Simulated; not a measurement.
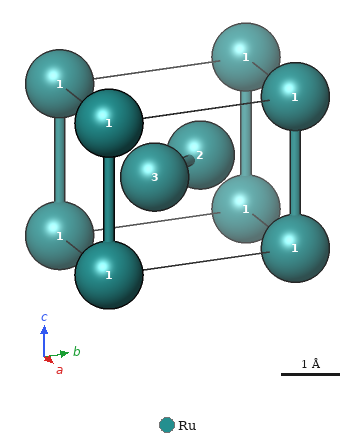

The input geometry (ball-and-stick view of the cell of the calculation, seen slightly off an axis; atoms are numbered from 1 in the order of the input). An atom can appear more than once, as a periodic image.

Run report: Ru, single-point calculation

The run: single-point calculation of Ru (P6/mmm, 3 atoms in the cell). Method and program: DFT r2SCAN, scalar-relativistic, plane waves, PAW, no spin polarisation.

The structure was made by swapping elements on the sites of another compound; it need not be a known phase. It belongs to a series of runs on one base structure; here: Ti -> Ru on all its sites. Figures and captions count atoms from 1; the log counts them from 0 in places.

**The input**
```yaml
crystal:
  lattice:
    - [4.2893122714, 0.0, 0.0]
    - [-2.1446561357, 3.7146533918, 0.0]
    - [0.0, 0.0, 2.6522274188]
  atoms:
    - { symbol: Ru, position: [0.0, 0.0, 0.0] }
    - { symbol: Ru, position: [0.3333333333, 0.6666666667, 0.5] }
    - { symbol: Ru, position: [0.6666666667, 0.3333333333, 0.5] }
basis:
  ecutwfc: 500
kpoints:
  mp_grid: { grid: [6, 6, 6] }
hamiltonian:
  xc: r2scan
scf:
  occupations: { method: gaussian, width: 0.1 }
output:
  forces: true
  stress: true
  eigenvalues: true
```

Hardware: 1 thread of Intel Xeon @ 2.50GHz (Skylake/Cascade Lake), 192 GiB of memory available, shared host.

Launch command:
```bash
dft run input.yaml --threads 1 --pin off --max-ram 2560MiB --backend cpu --events-out ev --progress --plain --runs-dir out
```

**The program's output**
```
Engine: dft, x86_64-unknown-linux-gnu
Pseudopotentials: kind: paw
Pseudopotential: Ru, paw, valence charge 16, recommended cutoff 500 eV (meta_gga), Ru.paw
Functional definition: r2SCAN
  parameter k0 = 0.174
  parameter k1 = 0.065
  parameter a1 = 4.9479
  exchange = r2scan_x(k0 = k0, k1 = k1, a1 = a1)
  correlation = r2scan_c
Crystal: 3 atoms, lattice volume = 42.259 Å³
Basis set: ecut = 500 eV, 1095 PW (Γ), exchange–correlation on 128×128×80 points (64 copies of the dense FFT grid, shifted against one another)
Bands: 29, of which v1, the nominal top of the filled ones, is band 24 counted from 1 (23 counted from 0)
Symmetry: 24 space group operations
Space group: P6/mmm (ITA 191), of the structure as read, at distance tolerance 3.5e-5 Å
k-points: 28 of 216
Non-local potential: Ru, projectors of the file, l = 0: 3, l = 1: 2, l = 2: 2, l = 3: 1
PAW form: soft (Blöchl's): semilocal exchange-correlation on the pseudo side does not see the compensation charge
PAW frozen core: Ru, regenerated for the run's functional (the file was generated under x = pbe(κ = 0.804, μ = 0.2195149727645171), c = pbe(β = 0.06672455060314922))
PAW one-centre angular grid: Ru, 590 points (default); XC on 160 Gauss nodes
Initial density: superposition of atomic densities (neutral atoms: chi_scale 0, normalization atom), corrected by the library's trained network
Initial wavefunctions: pseudopotential atomic-orbital guess
Functional: x = r2scan, c = r2scan; τ floored in thin density (d = 2e-4 eV/Å³)
SCF iter   1: F=—  HF=-17671.170525 eV  |F-HF|=—  |Δ(HF+E_count)|=         —  Δρ=1.11e-2  dr2=1.91e-2  dr2_τ=2.23e-2  ethr=1.77e-3  ⟨swp⟩=4.8  Hψ=2866  notcnv=0
preconditioner: auto → none  [metal: Δε(μ)=0.031 eV  Ē_g=5.092 eV  σ=0.100 eV  W_gap=0.18  n_scr=8 (ndim 8)  ℏωp=28.0 eV  f_vac=0.000  D(μ)=4.90/eV (n_scr^D=68)  sad-step TF]
SCF iter   2: F=—  HF=-17671.197783 eV  |F-HF|=—  |Δ(HF+E_count)|=   2.73e-2  Δρ=6.30e-3  dr2=5.80e-3  dr2_τ=4.69e-4  ethr=3.97e-5  ⟨swp⟩=2.0  Hψ=1743  notcnv=0  defer=3
SCF iter   3: F=—  HF=-17671.218078 eV  |F-HF|=—  |Δ(HF+E_count)|=   2.03e-2  Δρ=1.60e-2  dr2=2.27e-1  dr2_τ=1.24e-2  ethr=1.21e-5  ⟨swp⟩=2.1  Hψ=1528  notcnv=0  defer=3  recentre
SCF iter   4: F=—  HF=-17671.201745 eV  |F-HF|=—  |Δ(HF+E_count)|=   1.63e-2  Δρ=1.75e-3  dr2=1.40e-3  dr2_τ=1.25e-4  ethr=1.21e-5  ⟨swp⟩=2.1  Hψ=1359  notcnv=0  defer=3
SCF iter   5: F=—  HF=-17671.202094 eV  |F-HF|=—  |Δ(HF+E_count)|=   3.48e-4  Δρ=4.65e-4  dr2=3.71e-5  dr2_τ=3.21e-6  ethr=2.91e-6  ⟨swp⟩=2.2  Hψ=1169  notcnv=0  defer=5
SCF iter   6: F=—  HF=-17671.202192 eV  |F-HF|=—  |Δ(HF+E_count)|=   9.84e-5  Δρ=6.92e-5  dr2=1.15e-6  dr2_τ=1.46e-7  ethr=7.72e-8  ⟨swp⟩=2.0  Hψ=1421  notcnv=0  defer=5
SCF iter   7: F=—  HF=-17671.202194 eV  |F-HF|=—  |Δ(HF+E_count)|=   1.68e-6  Δρ=2.06e-5  dr2=1.19e-7  dr2_τ=1.04e-8  ethr=2.39e-9  ⟨swp⟩=2.0  Hψ=1458  notcnv=0  defer=5
SCF iter   8: F=-17671.202194 eV  HF=-17671.202194 eV  |F-HF|=1.25e-8  |Δ(HF+E_count)|=   1.47e-7  Δρ=6.33e-6  dr2=9.54e-9  dr2_τ=8.82e-10  ethr=2.08e-10  ⟨swp⟩=5.4  Hψ=2816  notcnv=0
SCF 1 converged in 8 iterations: F = -17671.202194 eV  dr2 = 9.54e-9
  greatest PAW one-centre occupation: 0.996 electrons in one spin orbital (limit 2), on the Ru atom at site 2 (counted from 0), in its partial waves of l = 1
```

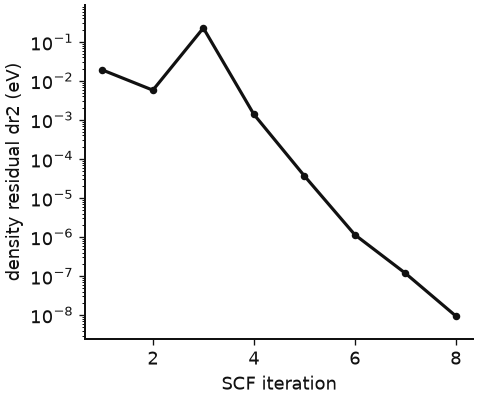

Convergence of the self-consistent field: density residual dr2 against the SCF iteration. The residual comes down, with one marked jump up, by a factor of about 40, at step 3.

```
SCF converged after 8 iterations
Free energy (F): -17671.202194 eV
Harris-Foulkes:  -17671.202194 eV  (|F-HF|=1.25e-8)
Internal energy: -17671.177382 eV  (E = F + TS)
E sigma→0 (E₀):  -17671.189788 eV
Entropy (-TS):   -0.024812 eV (-8.271 meV/atom)
Fermi energy:    22.561471 eV
--- Per-component energies (eV) ---
  E_band       = -250.451589
  E_kinetic    = 1540.283801
  E_local      = -3909.720244  (includes V_loc(G=0)·N_el)
  E_nonlocal   = 1029.945963
  E_hartree    = 1258.512011
  E_xc         = -551.220770
  E_vxc        = -798.462900  (∫ρ·V_xc dr)
  E_paw        = -10437.060390  (= ΣΔE_a)
  E_vpaw       = -685.746832  (= ΣTr[D̂ρ^β])
  E_aug_tail   = 0.000257  (compensation charges beyond the density's cutoff)
  E_vtau       = 56.220160  (kinetic-family band-sum trace: ∫τ·v_τ [+ j·A + Jᵃ·Aᵃ] dr)
  E_ewald      = -6600.985144
  E_core_change = -0.932867  (= ΣΔE_core)
  E_smearing   = -0.024812  (= −TS)
  E_closure    = -0.000000  (closes the sum)
  Σ components = -17671.202194   (vs F -17671.202194, Δ=0.00e0)
--- Forces (eV/Å), atoms counted from 1 ---
  atom   1  Ru     0.00000000    -0.00000000     0.00000000
  atom   2  Ru    -0.00000000     0.00000000     0.00000000
  atom   3  Ru     0.00000000    -0.00000000     0.00000000
  max |Σ_I F_I| component: 9.25e-18 eV/Å
--- Stress (GPa, compression-positive) ---
       -7.978263      -0.000000       0.000000
        0.000000      -7.978263       0.000000
        0.000000       0.000000      -1.167074
  P = ⅓ Tr σ = -5.7079 GPa (-57.079 kbar)
--- Band table (eV; the first three rows and the last of 28) ---
  k-point 0: bands = ["-52.9066", "-52.6414", "-52.6364", "-22.4174", "-22.4174", "-22.0169", "-22.0169", "-21.7442", "-21.4992", "-21.4723", "-21.4256", "-21.4256", "14.2719", "16.3405", "18.9598", "18.9919", "18.9919", "19.0572", "19.0572", "19.4971", "20.3542", "20.3542", "21.2135", "21.2135", "21.3012", "21.3012", "24.2208", "24.2208", "32.0642"]
  k-point 1: bands = ["-52.8825", "-52.6288", "-52.6189", "-22.3969", "-22.3969", "-21.9686", "-21.9686", "-21.9033", "-21.6571", "-21.6559", "-21.4421", "-21.4421", "15.0419", "17.1373", "18.1599", "18.1599", "18.4471", "18.4471", "20.1116", "20.1386", "20.1386", "20.3504", "21.2491", "21.2491", "22.0254", "22.0254", "23.9084", "23.9084", "32.6599"]
  k-point 2: bands = ["-52.8331", "-52.6044", "-52.5839", "-22.3556", "-22.3556", "-22.2101", "-22.0172", "-21.9659", "-21.8544", "-21.8544", "-21.4924", "-21.4924", "16.7198", "16.8797", "16.8797", "17.4618", "17.4618", "18.7117", "20.2492", "20.2492", "20.7640", "20.7640", "22.8676", "22.8676", "22.8856", "22.9842", "23.7767", "23.7767", "30.4452"]
  k-point 27: bands = ["-52.6878", "-52.6878", "-52.5925", "-22.5950", "-22.3006", "-22.3006", "-22.0314", "-21.9390", "-21.9390", "-21.7134", "-21.7134", "-21.4290", "16.0201", "17.7274", "17.7535", "17.7535", "18.3076", "18.3076", "19.5039", "19.5039", "20.5119", "20.5119", "21.5675", "23.7346", "24.3313", "24.6227", "24.6227", "25.4819", "28.6197"]
```

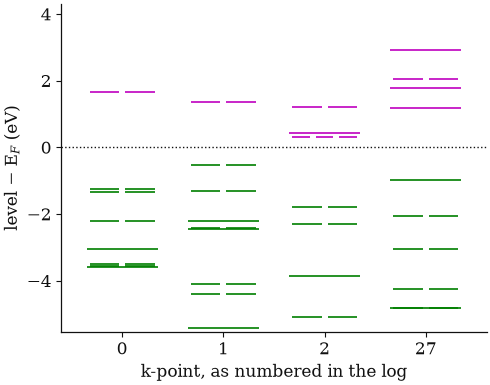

Kohn–Sham levels near the Fermi level (dotted) at the few k-points that the log prints; levels within 0.02 eV of each other stand side by side. The system is metallic on the full mesh.

**Results in brief**

- outcome: converged
- space group (tolerance 0.01 Å): P6/mmm (191)
- electrons treated: 48
- free energy: −17671.2022 eV
- Fermi energy: 22.561 eV
- gap on the k-point mesh: none (metallic)
- pressure: −5.71 GPa
- largest force (length of the vector): under 0.001 eV/Å
- wall time: 6.4 s
- peak memory: 0.47 GiB
